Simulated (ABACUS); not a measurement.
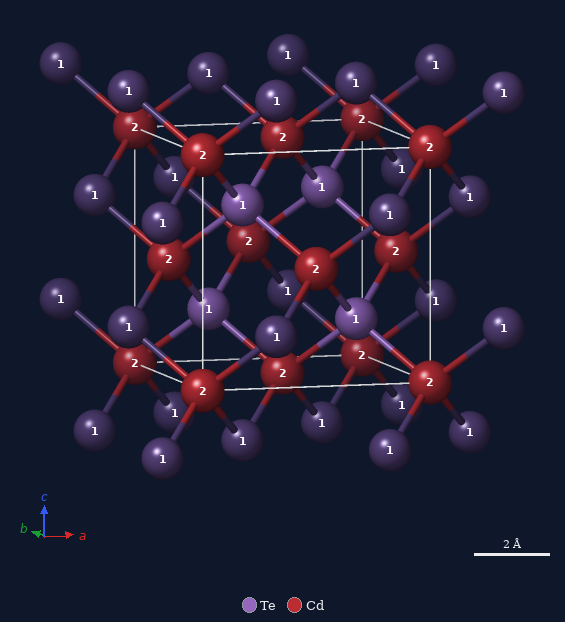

**Figure 1.** The structure as given in the input (ball-and-stick view of the cell 4 times as large as that of the calculation, set on its symmetry axes, seen slightly off an axis; neighbours outside the cell are drawn fainter; atoms are numbered from 1 in the order of the input). Near neighbours in the crystal (not all of them lie inside the picture): Te has 4 Cd at 2.78 Å; Cd has 4 Te at 2.78 Å.

# Electronic-structure run of CdTe

- system: CdTe (2 atoms in the cell)
- method: Kohn-Sham DFT of a periodic cell, HLE16, GBRV ultrasoft 1.5 PBE, no spin polarisation (ABACUS 3.10.1)

The structure derives from an entry of the Crystallography Open Database. It belongs to a series of runs on one base structure; here: bands on the converged density.

### Output
```
ABACUS v3.10.1

               Atomic-orbital Based Ab-initio Computation at UStc

 ------------------------------------------------------------------------------------

 READING GENERAL INFORMATION
                           global_out_dir = OUT.CdTe/
                           global_in_card = INPUT
                               pseudo_dir = ./
                              orbital_dir =
                                    DSIZE = 4
                                    GSIZE = 1

 READING UNITCELL INFORMATION
                                    ntype = 2
                  lattice constant (Bohr) = 1.88973
              lattice constant (Angstrom) = 1

 READING ATOM TYPE 1
                               atom label = Te
                      L=0, number of zeta = 1
                      L=1, number of zeta = 1
                      L=2, number of zeta = 1
             number of atom for this type = 1

 READING ATOM TYPE 2
                               atom label = Cd
                      L=0, number of zeta = 1
                      L=1, number of zeta = 1
                      L=2, number of zeta = 1
             number of atom for this type = 1

                        TOTAL ATOM NUMBER = 2
DIRECT COORDINATES
    atom                   x                   y                   z     mag                  vx                  vy                  vz
taud_Te1            0.2500000000        0.2500000000        0.2500000000  0.0000        0.0000000000        0.0000000000        0.0000000000
taud_Cd1            0.0000000000        0.0000000000        0.0000000000  0.0000        0.0000000000        0.0000000000        0.0000000000

                          Volume (Bohr^3) = 444.335
                             Volume (A^3) = 65.8436

 Lattice vectors: (Cartesian coordinate: in unit of a_0)
               -3.205                  +0              +3.205
                   +0              +3.205              +3.205
               -3.205              +3.205                  +0
 Reciprocal vectors: (Cartesian coordinate: in unit of 2 pi/a_0)
            -0.156006           -0.156006           +0.156006
            +0.156006           +0.156006           +0.156006
            -0.156006           +0.156006           -0.156006
 The esolver type has been set to : ksdft_pw

                PAO radial cut off (Bohr) = 10

 Read in pseudopotential file is te_pbe_v1.uspp.F.UPF
                     pseudopotential type = US
          exchange-correlation functional = PBE
                 nonlocal core correction = 1
                        valence electrons = 6
                                     lmax = 2
                           number of zeta = 2
                     number of projectors = 5
                           L of projector = 0
                           L of projector = 0
                           L of projector = 1
                           L of projector = 1
                           L of projector = 2
 XC functional updated to : GGA_XC_HLE16
          exchange-correlation functional = GGA_XC_HLE16
                PAO radial cut off (Bohr) = 10

 Read in pseudopotential file is cd_pbe_v1.uspp.F.UPF
                     pseudopotential type = US
          exchange-correlation functional = PBE
                 nonlocal core correction = 1
                        valence electrons = 12
                                     lmax = 2
                           number of zeta = 3
                     number of projectors = 6
                           L of projector = 0
                           L of projector = 0
                           L of projector = 1
                           L of projector = 1
                           L of projector = 2
                           L of projector = 2
 XC functional updated to : GGA_XC_HLE16
          exchange-correlation functional = GGA_XC_HLE16
     initial pseudo atomic orbital number = 13

 SETUP THE ELECTRONS NUMBER
            electron number of element Te = 6
      total electron number of element Te = 6
            electron number of element Cd = 12
      total electron number of element Cd = 12
            AUTOSET number of electrons:  = 18
                           occupied bands = 9
                                   NBANDS = 19
                                   NLOCAL = 18

 SETUP THE PLANE WAVE BASIS
 energy cutoff for charge/potential (unit:Ry) = 160
            fft grid for charge/potential = [ 36, 36, 36 ]
                        fft grid division = [ 1, 1, 1 ]
        big fft grid for charge/potential = [ 50, 50, 50 ]
                                     nbxx = 125000
                                     nrxx = 46656

 SETUP PLANE WAVES FOR CHARGE/POTENTIAL
                    number of plane waves = 15089
                         number of sticks = 805

 PARALLEL PW FOR CHARGE/POTENTIAL
     PROC   COLUMNS(POT)             PW
        1            805          15089
 --------------- sum -------------------
        1            805          15089
                            number of |g| = 200
                                  max |g| = 14.4081
                                  min |g| = 0

 energy cutoff for dense charge/potential (unit:Ry) = 320
      fft grid for dense charge/potential = [ 50, 50, 50 ]
                                     nrxx = 125000

 SETUP PLANE WAVES FOR dense CHARGE/POTENTIAL
                    number of plane waves = 43143
                         number of sticks = 1627

 PARALLEL PW FOR dense CHARGE/POTENTIAL
     PROC   COLUMNS(POT)             PW
        1           1627          43143
 --------------- sum -------------------
        1           1627          43143
                            number of |g| = 399
                                  max |g| = 28.9135
                                  min |g| = 0

----------- Double Check Mixing Parameters Begin ------------
mixing_type: broyden
mixing_beta: 0.7
mixing_gg0: 1
mixing_gg0_min: 0.1
mixing_ndim: 8
----------- Double Check Mixing Parameters End ------------

 SETUP K-POINTS
                                    nspin = 1
                                   nkstot = 102
K-POINTS DIRECT COORDINATES
 KPOINTS    DIRECT_X    DIRECT_Y    DIRECT_Z  WEIGHT
       1  0.00000000  0.00000000  0.00000000  1.0000
       2  0.05000000  0.00000000  0.05000000  1.0000
       3  0.10000000  0.00000000  0.10000000  1.0000
       4  0.15000000  0.00000000  0.15000000  1.0000
       5  0.20000000  0.00000000  0.20000000  1.0000
       6  0.25000000  0.00000000  0.25000000  1.0000
       7  0.30000000  0.00000000  0.30000000  1.0000
       8  0.35000000  0.00000000  0.35000000  1.0000
       9  0.40000000  0.00000000  0.40000000  1.0000
      10  0.45000000  0.00000000  0.45000000  1.0000
      11  0.50000000  0.00000000  0.50000000  1.0000
      12  0.50000000  0.02500000  0.52500000  1.0000
      13  0.50000000  0.05000000  0.55000000  1.0000
      14  0.50000000  0.07500000  0.57500000  1.0000
      15  0.50000000  0.10000000  0.60000000  1.0000
      16  0.50000000  0.12500000  0.62500000  1.0000
      17  0.50000000  0.15000000  0.65000000  1.0000
      18  0.50000000  0.17500000  0.67500000  1.0000
      19  0.50000000  0.20000000  0.70000000  1.0000
      20  0.50000000  0.22500000  0.72500000  1.0000
      21  0.50000000  0.25000000  0.75000000  1.0000
      22  0.48750000  0.26250000  0.75000000  1.0000
      23  0.47500000  0.27500000  0.75000000  1.0000
      24  0.46250000  0.28750000  0.75000000  1.0000
      25  0.45000000  0.30000000  0.75000000  1.0000
      26  0.43750000  0.31250000  0.75000000  1.0000
      27  0.42500000  0.32500000  0.75000000  1.0000
      28  0.41250000  0.33750000  0.75000000  1.0000
      29  0.40000000  0.35000000  0.75000000  1.0000
      30  0.38750000  0.36250000  0.75000000  1.0000
[... 72 further k points ...]

           k-point number in this process = 26
       minimum distributed K point number = 25

[... K-POINTS CARTESIAN COORDINATES: 26 rows ...]

[... K-POINTS DIRECT COORDINATES: 26 rows ...]

 SETUP PLANE WAVES FOR WAVE FUNCTIONS
     energy cutoff for wavefunc (unit:Ry) = 40
              fft grid for wave functions = [ 36, 36, 36 ]
                    number of plane waves = 2445
                         number of sticks = 241

 PARALLEL PW FOR WAVE FUNCTIONS
     PROC   COLUMNS(POT)             PW
        1            241           2445
 --------------- sum -------------------
        1            241           2445

 SETUP NONLOCAL PSEUDOPOTENTIALS IN PLANE WAVE BASIS
 Te non-local projectors:
 projector 1 L=0
 projector 2 L=0
 projector 3 L=1
 projector 4 L=1
 projector 5 L=2
 Cd non-local projectors:
 projector 1 L=0
 projector 2 L=0
 projector 3 L=1
 projector 4 L=1
 projector 5 L=2
 projector 6 L=2
      TOTAL NUMBER OF NONLOCAL PROJECTORS = 31

 Init Non-Local PseudoPotential table :
 Init Non-Local-Pseudopotential done.

                                     npwx = 1924

 Make real space PAO into reciprocal space.
       max mesh points in Pseudopotential = 771
     dq(describe PAO in reciprocal space) = 0.01
                                    max q = 763

 number of pseudo atomic orbitals for Te is 2
WARNING: norm of atomic wavefunction # 2 of atomic type Te is 0.999973, renormalized

 number of pseudo atomic orbitals for Cd is 3
WARNING: norm of atomic wavefunction # 2 of atomic type Cd is 0.99999, renormalized
WARNING: norm of atomic wavefunction # 3 of atomic type Cd is 0.999009, renormalized

 -------------------------------------------
 NONSELF-CONSISTENT
 -------------------------------------------
                                 init_chg = file
 try to read charge from file
 Read in the charge density: OUT.CdTe//CdTe-CHARGE-DENSITY.restart

 PW ALGORITHM --------------- ION=   1  ELEC=   1--------------------------------
 k(1/102) Iter steps (avg)=14 threshold=1e-07
 k(2/102) Iter steps (avg)=17 threshold=1e-07
 k(3/102) Iter steps (avg)=16 threshold=1e-07
 k(4/102) Iter steps (avg)=17 threshold=1e-07
 k(5/102) Iter steps (avg)=18 threshold=1e-07
 k(6/102) Iter steps (avg)=16 threshold=1e-07
 k(7/102) Iter steps (avg)=22 threshold=1e-07
 k(8/102) Iter steps (avg)=24 threshold=1e-07
 k(9/102) Iter steps (avg)=34 threshold=1e-07
 k(10/102) Iter steps (avg)=25 threshold=1e-07
 k(11/102) Iter steps (avg)=26 threshold=1e-07
 k(12/102) Iter steps (avg)=29 threshold=1e-07
 k(13/102) Iter steps (avg)=28 threshold=1e-07
 k(14/102) Iter steps (avg)=23 threshold=1e-07
 k(15/102) Iter steps (avg)=28 threshold=1e-07
 k(16/102) Iter steps (avg)=25 threshold=1e-07
 k(17/102) Iter steps (avg)=24 threshold=1e-07
 k(18/102) Iter steps (avg)=25 threshold=1e-07
 k(19/102) Iter steps (avg)=24 threshold=1e-07
 k(20/102) Iter steps (avg)=24 threshold=1e-07
 k(21/102) Iter steps (avg)=32 threshold=1e-07
 k(22/102) Iter steps (avg)=54 threshold=1e-07
 k(23/102) Iter steps (avg)=47 threshold=1e-07
 k(24/102) Iter steps (avg)=34 threshold=1e-07
 k(25/102) Iter steps (avg)=31 threshold=1e-07
 k(26/102) Iter steps (avg)=43 threshold=1e-07
[... levels at 26 k points of this process ...]

 Density error is 0.00000000000
                          Error Threshold = 1.00000000000e-07
----------------------------------------------------------
     Energy           Rydberg                 eV
----------------------------------------------------------
 E_KohnSham     -154.4796131485      -2101.8029636549
 E_KS(sigma->0) -154.4796131483      -2101.8029636532
 E_Harris       -154.4796131485      -2101.8029636549
 E_band         -5.2364011750        -71.2448929935
 E_one_elec     -46.9495496585       -638.7813938902
 E_Hartree      38.2226867578        520.0463327758
 E_xc           -68.0888574215       -926.3964312415
 E_Ewald        -77.6638928260       -1056.6714712956
 E_entropy(-TS) -0.0000000002        -0.0000000033
 E_descf        0.0000000000         0.0000000000
 E_exx          0.0000000000         0.0000000000
 E_Fermi        0.3149291058         4.2848303051
----------------------------------------------------------

 charge density convergence is achieved
 final etot is -2101.8029637 eV
 EFERMI = 4.2848303051 eV

 STATE ENERGY(eV) AND OCCUPATIONS    NSPIN == 1
 1/26 kpoint (Cartesian) = 0.0000 0.0000 0.0000 (1917 pws)
       1       -7.84831      0.0196078
       2       -6.67095      0.0196078
       3       -6.67095      0.0196078
       4       -6.67095      0.0196078
       5       -6.48616      0.0196078
       6       -6.48616      0.0196078
       7        3.35795      0.0196078
       8        3.35795      0.0196078
       9        3.35795      0.0196078
      10        5.13260    8.48855e-10
      11        8.87969    2.41001e-42
      12        8.87969    2.41001e-42
      13        8.87969    2.41000e-42
      14        13.2813    1.41232e-80
      15        13.5645    4.89542e-83
      16        13.5646    4.89539e-83
      17        15.7358        0.00000
      18        15.7358        0.00000
      19        15.7358        0.00000

 2/26 kpoint (Cartesian) = -0.015601 0.0000 0.0000 (1905 pws)
       1       -7.84727      0.0196078
       2       -6.66851      0.0196078
       3       -6.66851      0.0196078
       4       -6.65216      0.0196078
       5       -6.48665      0.0196078
       6       -6.48555      0.0196078
       7        3.13009      0.0196078
       8        3.30483      0.0196078
       9        3.30483      0.0196078
      10        5.36093    8.82149e-12
      11        8.80800    1.01085e-41
      12        8.97029    3.93544e-43
      13        8.97029    3.93544e-43
      14        13.2976    1.01882e-80
      15        13.4444    5.40981e-82
      16        13.5872    3.11440e-83
      17        15.8028        0.00000
      18        15.8028        0.00000
      19        15.9491        0.00000

 3/26 kpoint (Cartesian) = -0.031201 0.0000 0.0000 (1900 pws)
       1       -7.84462      0.0196078
       2       -6.66149      0.0196078
       3       -6.66149      0.0196078
       4       -6.59678      0.0196078
       5       -6.48778      0.0196078
       6       -6.48368      0.0196078
       7        2.64042      0.0196078
       8        3.15788      0.0196078
       9        3.15788      0.0196078
      10        5.84163    5.89179e-16
      11        8.62784    3.71130e-40
      12        9.22980    2.19246e-45
      13        9.22980    2.19246e-45
      14        12.7602    4.74446e-76
      15        13.6546    8.08683e-84
      16        13.8804    8.83862e-86
      17        16.0035        0.00000
      18        16.0035        0.00000
      19        16.3738        0.00000

 4/26 kpoint (Cartesian) = -0.046802 0.0000 0.0000 (1908 pws)
       1       -7.84160      0.0196078
       2       -6.65046      0.0196078
       3       -6.65046      0.0196078
       4       -6.52066      0.0196078
       5       -6.48099      0.0196078
       6       -6.47444      0.0196078
       7        2.07981      0.0196078
       8        2.94688      0.0196078
       9        2.94688      0.0196078
      10        6.34897    2.30964e-20
      11        8.41267    2.74437e-38
      12        9.62870    7.51820e-49
      13        9.62870    7.51820e-49
      14        12.2231    2.19644e-71
      15        13.7653    8.83071e-85
      16        14.5307        0.00000
      17        16.3363        0.00000
      18        16.3363        0.00000
      19        16.8271        0.00000

 5/26 kpoint (Cartesian) = -0.062402 0.0000 0.0000 (1916 pws)
       1       -7.83941      0.0196078
       2       -6.63640      0.0196078
       3       -6.63640      0.0196078
       4       -6.50733      0.0196078
       5       -6.47757      0.0196078
       6       -6.36578      0.0196078
       7        1.51577      0.0196078
       8        2.70531      0.0196078
       9        2.70531      0.0196078
      10        6.75159    7.35206e-24
      11        8.23035    1.05220e-36
      12        10.1340    3.07318e-53
      13        10.1340    3.07318e-53
      14        11.8436    4.34450e-68
      15        13.9165    4.29254e-86
      16        15.3260        0.00000
      17        16.7981        0.00000
      18        16.7981        0.00000
      19        17.3037        0.00000

 6/26 kpoint (Cartesian) = -0.078003 0.0000 0.0000 (1924 pws)
       1       -7.83879      0.0196078
       2       -6.62051      0.0196078
       3       -6.62051      0.0196078
       4       -6.51183      0.0196078
       5       -6.47379      0.0196078
       6       -6.21267      0.0196078
       7       0.977236      0.0196078
       8        2.46180      0.0196078
       9        2.46180      0.0196078
      10        6.96229    1.08717e-25
      11        8.10626    1.25877e-35
      12        10.7171    2.64742e-58
      13        10.7171    2.64742e-58
      14        11.7319    4.05384e-67
      15        14.1029    1.03207e-87
      16        16.2048        0.00000
      17        17.3821        0.00000
      18        17.3821        0.00000
      19        17.8423        0.00000

[... levels at 20 further k points ...]

 --------------------------------------------
 !FINAL_ETOT_IS -2101.802963654872 eV
 --------------------------------------------

 Output bands in file: OUT.CdTe/BANDS_1.dat
```

### Standard output
```
ABACUS v3.10.1

               Atomic-orbital Based Ab-initio Computation at UStc

 dft_functional readin is: GGA_XC_HLE16
 dft_functional in pseudopot file is: PBE
 Please make sure this is what you need
 dft_functional readin is: GGA_XC_HLE16
 dft_functional in pseudopot file is: PBE
 Please make sure this is what you need
 UNIFORM GRID DIM        : 36 * 36 * 36
 UNIFORM GRID DIM(BIG)   : 50 * 50 * 50
 UNIFORM GRID DIM(DENSE) : 50 * 50 * 50
func,idGGA_XC_HLE16 545
 ---------------------------------------------------------
 ---------------------------------------------------------
 SPIN    KPOINTS         PROCESSORS  THREADS
 1       102             4           4
 ---------------------------------------------------------
 Use plane wave basis
 ---------------------------------------------------------
 ELEMENT NATOM       XC
 Te      1
 Cd      1
 ---------------------------------------------------------
 Initial plane wave basis and FFT box
 ---------------------------------------------------------
 -------------------------------------------
 NONSELF-CONSISTENT :
 -------------------------------------------
 START CHARGE      : file
 ITER       ETOT/eV          EDIFF/eV         DRHO     TIME/s
 DA1     -2.10180296e+03   0.00000000e+00   0.0000e+00   5.82
```

This output came from the following input.

### The input
```
INPUT_PARAMETERS
suffix              CdTe
calculation         nscf
basis_type          pw
pseudo_dir          ./
symmetry            -1
dft_functional      GGA_XC_HLE16
ecutwfc             40.0
pseudo_rcut         10
nspin               1
nbands              19
ks_solver           dav
smearing_method     fd
smearing_sigma      0.00367493
scf_thr             1e-08
scf_nmax            100
mixing_type         broyden
mixing_beta         0.7
ecutrho             320.0
init_chg            file
pw_diag_thr         1e-07
out_band            1
kpar                4
```

### File STRU
```
ATOMIC_SPECIES
Te 127.6000 te_pbe_v1.uspp.F.UPF
Cd 112.4140 cd_pbe_v1.uspp.F.UPF

LATTICE_CONSTANT
1.8897261246

LATTICE_VECTORS
-3.2050000000 0.0000000000 3.2050000000
0.0000000000 3.2050000000 3.2050000000
-3.2050000000 3.2050000000 0.0000000000

ATOMIC_POSITIONS
Direct

Te
0.0
1
0.2500000000 0.2500000000 0.2500000000 1 1 1

Cd
0.0
1
0.0000000000 0.0000000000 0.0000000000 1 1 1
```

### File KPT
```
K_POINTS
12
Line
0.00000000 0.00000000 0.00000000 10 // G
0.50000000 0.00000000 0.50000000 10 // X
0.50000000 0.25000000 0.75000000 10 // W
0.37500000 0.37500000 0.75000000 10 // K
0.00000000 0.00000000 0.00000000 10 // G
0.50000000 0.50000000 0.50000000 10 // L
0.62500000 0.25000000 0.62500000 10 // U
0.50000000 0.25000000 0.75000000 10 // W
0.50000000 0.50000000 0.50000000 10 // L
0.37500000 0.37500000 0.75000000 1 // K
0.62500000 0.25000000 0.62500000 10 // U
0.50000000 0.00000000 0.50000000 1 // X
```

Launch command:
```bash
OMP_NUM_THREADS=1 mpirun -np 4 abacus > log
```

### Results in brief

| quantity | value |
| --- | --- |
| outcome | converged |
| space group (tolerance 0.01 Å) | F-43m (216) |
| electrons treated | 18 |
| Fermi energy of the self-consistent step | 4.278 eV |
| gap on the band path | 1.77 eV |
| hardware | 4 threads of Intel Xeon (Granite Rapids), 16 GiB of memory available, shared host |
| wall time | 7.6 s (CPU time 30 s) |
| peak memory | 0.84 GiB |
